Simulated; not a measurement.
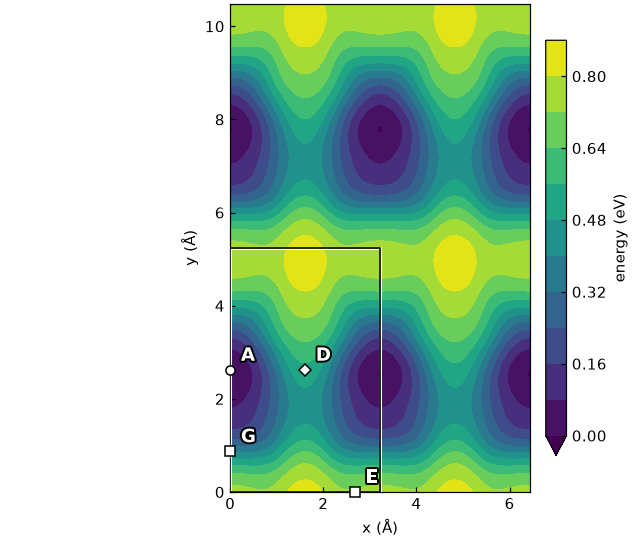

Cl on a GaN(100) slab cut from the P6_3mc phase, its upper half relaxed before the scan (8 atoms of substrate and one adsorbate in a 1 × 1 cell). Cl is moved over the surface cell; relaxed at each place: the height of the adsorbate's atoms; substrate rigid; the origin of the map has the adsorbate above N8. Places are given modulo a cell vector. The map is drawn in real space over the plane of the surface. Grid: 6 × 6 points; 24 points were computed and 12 follow by symmetry. Energies: eV, counted from the lowest grid point. With one adsorbate in each 1 × 1 cell, its nearest image is 3.2 Å away, so neighbouring adsorbates interact. Method: DFT PBE, scalar-relativistic, plane waves, PAW. Settings: cutoff 420 eV, k-mesh 8×5×1, gaussian smearing 0.05 eV, spin-polarised.

The picture shows filled contours, the outline of one cell of the 2 × 2 shown, lettered points. Between grid points the surface is interpolated.

Question: Is G the lowest point of the computed grid?

Answer: No. G lies 0.38 eV above the lowest grid point, which is at (0/6, 3/6) of the cell vectors [nearest 1 Ga at 2.37 Å].

Question: What kind of point is each of A, G: minimum, saddle, maximum or slope?

Answer: A: minimum; G: on a slope. (In these two coordinates alone; a stationary point may lie a little off the grid point.)

PAW datasets: the set soft_1.

Run time: the run behind this (9 atoms in its input) needed 42 min on 4 threads of Arm Neoverse V1. Launch command: `dft run input.yaml --threads 4 --pin off --max-ram 12288MiB --backend cpu --events-out ev --progress --plain --runs-dir out`. The host was shared, so the time is rough. The program was a development build.
